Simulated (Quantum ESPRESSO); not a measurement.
Geometry relaxation of WS2 (part 1 of 2)

- system: WS2 (P1, 3 atoms in the cell)
- method: Kohn-Sham DFT of a periodic cell, PBEsol, GBRV 1.5 PBEsol, no spin polarisation (Quantum ESPRESSO 7.5)

The structure derives from an entry of the Crystallography Open Database.

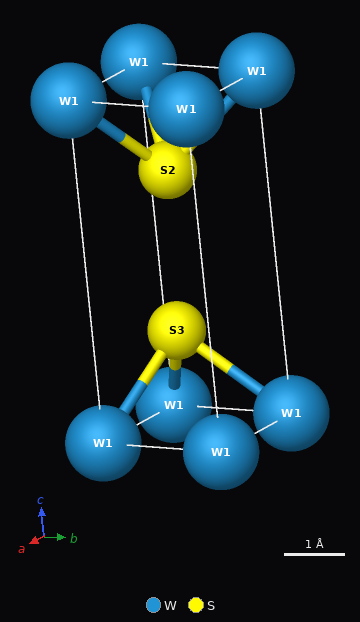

The input geometry (ball-and-stick view of the reduced cell, seen slightly off an axis; atoms are numbered from 1 in the order of the input). An atom can appear more than once, as a periodic image.

Input
```
&CONTROL
  calculation = 'relax'
  prefix = 'pwscf'
  outdir = './tmp'
  pseudo_dir = './pseudo'
  tprnfor = .true.
  tstress = .true.
  disk_io = 'low'
  nstep = 40
  forc_conv_thr = 0.0004
  etot_conv_thr = 1d-05
/
&SYSTEM
  ibrav = 0
  nat = 3
  ntyp = 2
  ecutwfc = 56
  ecutrho = 448
  nbnd = 20
  occupations = 'smearing'
  smearing = 'fd'
  degauss = 0.00367493
/
&ELECTRONS
  conv_thr = 6d-10
  electron_maxstep = 120
  mixing_beta = 0.5
/
&IONS
  ion_dynamics = 'bfgs'
/
ATOMIC_SPECIES
W    183.8400 w_pbesol_v1.2.uspp.F.UPF
S     32.0600 s_pbesol_v1.4.uspp.F.UPF
CELL_PARAMETERS angstrom
   1.5972327215    0.9432160751    6.1633333333
  -1.5607672785    0.8800560751    6.1633333333
  -0.0364654430   -1.8232721501    6.1633333333
ATOMIC_POSITIONS angstrom
W      0.0000000000    0.0000000000    0.0000000000
S      0.0000000000    0.0000000001   10.7426899999
S      0.0000000000    0.0000000001   13.8730469999
K_POINTS automatic
6 6 6 0 0 0
```

Run on 2 threads of AMD EPYC (Zen 5), 16 GiB of memory available, shared host.

Run as:
```bash
OMP_NUM_THREADS=1 mpirun -n 2 pw.x -nk 2 -in pw.in > pw.out
```

The program's output
```
This program is part of the open-source Quantum ESPRESSO suite
     for quantum simulation of materials; please cite
         "P. Giannozzi et al., J. Phys.:Condens. Matter 21 395502 (2009);
         "P. Giannozzi et al., J. Phys.:Condens. Matter 29 465901 (2017);
         "P. Giannozzi et al., J. Chem. Phys. 152 154105 (2020);
          URL
     in publications or presentations arising from this work. More details at

     K-points division:     npool     =       2
     Subspace diagonalization in iterative solution of the eigenvalue problem:
     a serial algorithm will be used

     G-vector sticks info
     --------------------
     sticks:   dense  smooth     PW     G-vecs:    dense   smooth      PW
     Sum        2499    1253    405                57497    20287    3725

     Using Slab Decomposition

     bravais-lattice index     =            0
     lattice parameter (alat)  =      12.1631  a.u.
     unit-cell volume          =     359.0818 (a.u.)^3
     number of atoms/cell      =            3
     number of atomic types    =            2
     number of electrons       =        26.00
     number of Kohn-Sham states=           20
     kinetic-energy cutoff     =      56.0000  Ry
     charge density cutoff     =     448.0000  Ry
     scf convergence threshold =      6.0E-10
     mixing beta               =       0.5000
     number of iterations used =            8  plain     mixing
     energy convergence thresh.=      1.0E-05
     force convergence thresh. =      4.0E-04
     Exchange-correlation= SLA  PW   PSX  PSC
                           (   1   4  10   8   0   0   0)
     nstep                     =           40

     celldm(1)=  12.163069  celldm(2)=   0.000000  celldm(3)=   0.000000
     celldm(4)=   0.000000  celldm(5)=   0.000000  celldm(6)=   0.000000

     crystal axes: (cart. coord. in units of alat)
               a(1) = (   0.248156   0.146544   0.957572 )
               a(2) = (  -0.242490   0.136731   0.957572 )
               a(3) = (  -0.005665  -0.283274   0.957572 )

     reciprocal axes: (cart. coord. in units 2 pi/alat)
               b(1) = (  2.015403  1.136408  0.348103 )
               b(2) = ( -2.062491  1.217965  0.348103 )
               b(3) = (  0.047087 -2.354373  0.348103 )

     PseudoPot. # 1 for W  read from file:
     w_pbesol_v1.2.uspp.F.UPF
     Pseudo is Ultrasoft + core correction, Zval = 14.0
     Generated by new atomic code, or converted to UPF format
     Using radial grid of  923 points,  8 beta functions with:
                l(1) =   0
                l(2) =   0
                l(3) =   0
                l(4) =   1
                l(5) =   1
                l(6) =   2
                l(7) =   2
                l(8) =   3
     Q(r) pseudized with  6 coefficients,  rinner =    1.350   1.350   1.350
                                                       1.350   1.350   1.350
                                                       1.350

     PseudoPot. # 2 for S  read from file:
     s_pbesol_v1.4.uspp.F.UPF
     Pseudo is Ultrasoft + core correction, Zval =  6.0
     Generated by new atomic code, or converted to UPF format
     Using radial grid of  907 points,  6 beta functions with:
                l(1) =   0
                l(2) =   0
                l(3) =   1
                l(4) =   1
                l(5) =   2
                l(6) =   2
     Q(r) pseudized with  8 coefficients,  rinner =    1.300   1.300   1.300
                                                       1.300   1.300

     atomic species   valence    mass     pseudopotential
     W                14.00   183.84000     W ( 1.00)
     S                 6.00    32.06000     S ( 1.00)

     No symmetry found

   Cartesian axes

     site n.     atom                  positions (alat units)
         1        W      tau(   1) = (   0.0000000   0.0000000   0.0000000  )
         2        S      tau(   2) = (   0.0000000   0.0000000   1.6690477  )
         3        S      tau(   3) = (   0.0000000   0.0000000   2.1553984  )

     number of k points=   112  Fermi-Dirac smearing, width (Ry)=  0.0037

     Number of k-points >= 100: set verbosity='high' to print them.

     Dense  grid:    57497 G-vectors     FFT dimensions: (  81,  81,  81)

     Smooth grid:    20287 G-vectors     FFT dimensions: (  60,  60,  60)

     Initial potential from superposition of free atoms

     starting charge      25.8996, renormalised to      26.0000

     negative rho (up, down):  6.259E-02 0.000E+00
     Starting wfcs are   21 randomized atomic wfcs

     Self-consistent Calculation

     iteration #  1     ecut=    56.00 Ry     beta= 0.50
     Davidson diagonalization with overlap
     ethr =  1.00E-02,  avg # of iterations =  5.6

     Threshold (ethr) on eigenvalues was too large:
     Diagonalizing with lowered threshold

     Davidson diagonalization with overlap
     ethr =  3.09E-04,  avg # of iterations =  4.5

     negative rho (up, down):  6.462E-02 0.000E+00

     total energy              =    -207.24823396 Ry
     estimated scf accuracy    <       0.08907009 Ry

     iteration #  2     ecut=    56.00 Ry     beta= 0.50
     Davidson diagonalization with overlap
     ethr =  3.43E-04,  avg # of iterations =  2.3

     negative rho (up, down):  6.625E-02 0.000E+00

     total energy              =    -207.26030202 Ry
     estimated scf accuracy    <       0.01127761 Ry

     iteration #  3     ecut=    56.00 Ry     beta= 0.50
     Davidson diagonalization with overlap
     ethr =  4.34E-05,  avg # of iterations =  4.7

     negative rho (up, down):  6.667E-02 0.000E+00

     total energy              =    -207.26101060 Ry
     estimated scf accuracy    <       0.01755335 Ry

     iteration #  4     ecut=    56.00 Ry     beta= 0.50
     Davidson diagonalization with overlap
     ethr =  4.34E-05,  avg # of iterations =  1.9

     negative rho (up, down):  6.755E-02 0.000E+00

     total energy              =    -207.26364689 Ry
     estimated scf accuracy    <       0.00071624 Ry

     iteration #  5     ecut=    56.00 Ry     beta= 0.50
     Davidson diagonalization with overlap
     ethr =  2.75E-06,  avg # of iterations =  4.7

     negative rho (up, down):  6.760E-02 0.000E+00

     total energy              =    -207.26371307 Ry
     estimated scf accuracy    <       0.00008343 Ry

     iteration #  6     ecut=    56.00 Ry     beta= 0.50
     Davidson diagonalization with overlap
     ethr =  3.21E-07,  avg # of iterations =  2.5

     negative rho (up, down):  6.756E-02 0.000E+00

     total energy              =    -207.26373261 Ry
     estimated scf accuracy    <       0.00001991 Ry

     iteration #  7     ecut=    56.00 Ry     beta= 0.50
     Davidson diagonalization with overlap
     ethr =  7.66E-08,  avg # of iterations =  2.5

     negative rho (up, down):  6.747E-02 0.000E+00

     total energy              =    -207.26373773 Ry
     estimated scf accuracy    <       0.00000111 Ry

     iteration #  8     ecut=    56.00 Ry     beta= 0.50
     Davidson diagonalization with overlap
     ethr =  4.25E-09,  avg # of iterations =  4.6

     negative rho (up, down):  6.744E-02 0.000E+00

     total energy              =    -207.26373847 Ry
     estimated scf accuracy    <       0.00000006 Ry

     iteration #  9     ecut=    56.00 Ry     beta= 0.50
     Davidson diagonalization with overlap
     ethr =  2.46E-10,  avg # of iterations =  3.1

     negative rho (up, down):  6.742E-02 0.000E+00

     total energy              =    -207.26373850 Ry
     estimated scf accuracy    <       0.00000001 Ry

     iteration # 10     ecut=    56.00 Ry     beta= 0.50
     Davidson diagonalization with overlap
     ethr =  4.55E-11,  avg # of iterations =  2.7

     negative rho (up, down):  6.742E-02 0.000E+00

     End of self-consistent calculation

     Number of k-points >= 100: set verbosity='high' to print the bands.

     the Fermi energy is    12.1283 ev

!    total energy              =    -207.26373850 Ry
     estimated scf accuracy    <          1.2E-10 Ry
     smearing contrib. (-TS)   =      -0.00000010 Ry
     internal energy E=F+TS    =    -207.26373840 Ry

     The total energy is F=E-TS. E is the sum of the following terms:
     one-electron contribution =     -80.60259286 Ry
     hartree contribution      =      51.10002477 Ry
     xc contribution           =     -57.84467492 Ry
     ewald contribution        =    -119.91649539 Ry

     convergence has been achieved in  10 iterations

     negative rho (up, down):  6.742E-02 0.000E+00

     Forces acting on atoms (cartesian axes, Ry/au):

     atom    1 type  1   force =     0.01144939   -0.00094225   -0.02339887
     atom    2 type  2   force =    -0.00514847    0.00046428    0.01279631
     atom    3 type  2   force =    -0.00630092    0.00047796    0.01060256

     Total force =     0.031973     Total SCF correction =     0.000014

     Computing stress (Cartesian axis) and pressure

     negative rho (up, down):  6.742E-02 0.000E+00
          total   stress  (Ry/bohr**3)                   (kbar)     P=       -1.97
  -0.00003854  -0.00028330  -0.00001769           -5.67      -41.67       -2.60
  -0.00028330  -0.00002749   0.00000033          -41.67       -4.04        0.05
  -0.00001769   0.00000033   0.00002590           -2.60        0.05        3.81

     BFGS Geometry Optimization
     Energy error            =      1.0E-03 Ry
     Gradient error          =      2.3E-02 Ry/Bohr

     number of scf cycles    =   1
     number of bfgs steps    =   0

     energy             new  =    -207.2637384976 Ry

     new trust radius        =       0.0260669072 bohr
     new conv_thr            =       0.0000000006 Ry

ATOMIC_POSITIONS (angstrom)
W                0.0060587562       -0.0004986156       -0.0123821508
S               -0.0027244515        0.0002456876       10.7494615164
S               -0.0033343047        0.0002529283       13.8786576342

     NEW-OLD atomic charge density approx. for the potential

     negative rho (up, down):  6.735E-02 0.000E+00

     Self-consistent Calculation

     iteration #  1     ecut=    56.00 Ry     beta= 0.50
     Davidson diagonalization with overlap
     ethr =  1.00E-06,  avg # of iterations =  7.1

     negative rho (up, down):  6.735E-02 0.000E+00

     total energy              =    -207.26425794 Ry
     estimated scf accuracy    <       0.00005977 Ry

     iteration #  2     ecut=    56.00 Ry     beta= 0.50
     Davidson diagonalization with overlap
     ethr =  2.30E-07,  avg # of iterations =  2.4

     negative rho (up, down):  6.735E-02 0.000E+00

     total energy              =    -207.26426839 Ry
     estimated scf accuracy    <       0.00005268 Ry

     iteration #  3     ecut=    56.00 Ry     beta= 0.50
     Davidson diagonalization with overlap
     ethr =  2.03E-07,  avg # of iterations =  1.8

     negative rho (up, down):  6.735E-02 0.000E+00

     total energy              =    -207.26427879 Ry
     estimated scf accuracy    <       0.00000271 Ry

     iteration #  4     ecut=    56.00 Ry     beta= 0.50
     Davidson diagonalization with overlap
     ethr =  1.04E-08,  avg # of iterations =  4.0

     negative rho (up, down):  6.735E-02 0.000E+00

     total energy              =    -207.26427966 Ry
     estimated scf accuracy    <       0.00000009 Ry

     iteration #  5     ecut=    56.00 Ry     beta= 0.50
     Davidson diagonalization with overlap
     ethr =  3.34E-10,  avg # of iterations =  3.6

     negative rho (up, down):  6.735E-02 0.000E+00

     total energy              =    -207.26427968 Ry
     estimated scf accuracy    <       0.00000007 Ry

     iteration #  6     ecut=    56.00 Ry     beta= 0.50
     Davidson diagonalization with overlap
     ethr =  2.87E-10,  avg # of iterations =  1.7

     negative rho (up, down):  6.735E-02 0.000E+00

     total energy              =    -207.26427969 Ry
     estimated scf accuracy    <          5.4E-09 Ry

     iteration #  7     ecut=    56.00 Ry     beta= 0.50
     Davidson diagonalization with overlap
     ethr =  2.09E-11,  avg # of iterations =  2.4

     negative rho (up, down):  6.735E-02 0.000E+00

     End of self-consistent calculation

     Number of k-points >= 100: set verbosity='high' to print the bands.

     the Fermi energy is    12.1305 ev

!    total energy              =    -207.26427969 Ry
     estimated scf accuracy    <          2.4E-10 Ry
     smearing contrib. (-TS)   =      -0.00000010 Ry
     internal energy E=F+TS    =    -207.26427960 Ry

     The total energy is F=E-TS. E is the sum of the following terms:
     one-electron contribution =     -80.64440263 Ry
     hartree contribution      =      51.12082204 Ry
     xc contribution           =     -57.84485669 Ry
     ewald contribution        =    -119.89584231 Ry

     convergence has been achieved in   7 iterations

     negative rho (up, down):  6.735E-02 0.000E+00

     Forces acting on atoms (cartesian axes, Ry/au):

     atom    1 type  1   force =     0.00374409   -0.00006207    0.00018370
     atom    2 type  2   force =    -0.00218647    0.00004085    0.00111476
     atom    3 type  2   force =    -0.00155761    0.00002122   -0.00129846

     Total force =     0.004919     Total SCF correction =     0.000053

     Computing stress (Cartesian axis) and pressure

     negative rho (up, down):  6.735E-02 0.000E+00
          total   stress  (Ry/bohr**3)                   (kbar)     P=       -2.15
  -0.00004412  -0.00026943  -0.00000415           -6.49      -39.63       -0.61
  -0.00026943  -0.00002677   0.00000014          -39.63       -3.94        0.02
  -0.00000415   0.00000014   0.00002698           -0.61        0.02        3.97

     Energy error            =      5.4E-04 Ry
     Gradient error          =      3.7E-03 Ry/Bohr

     number of scf cycles    =   2
     number of bfgs steps    =   1

     energy             old  =    -207.2637384976 Ry
     energy             new  =    -207.2642796935 Ry

     CASE: energy            _new < energy            _old

     new trust radius        =       0.0042539242 bohr
     new conv_thr            =            5.6E-11 Ry
```
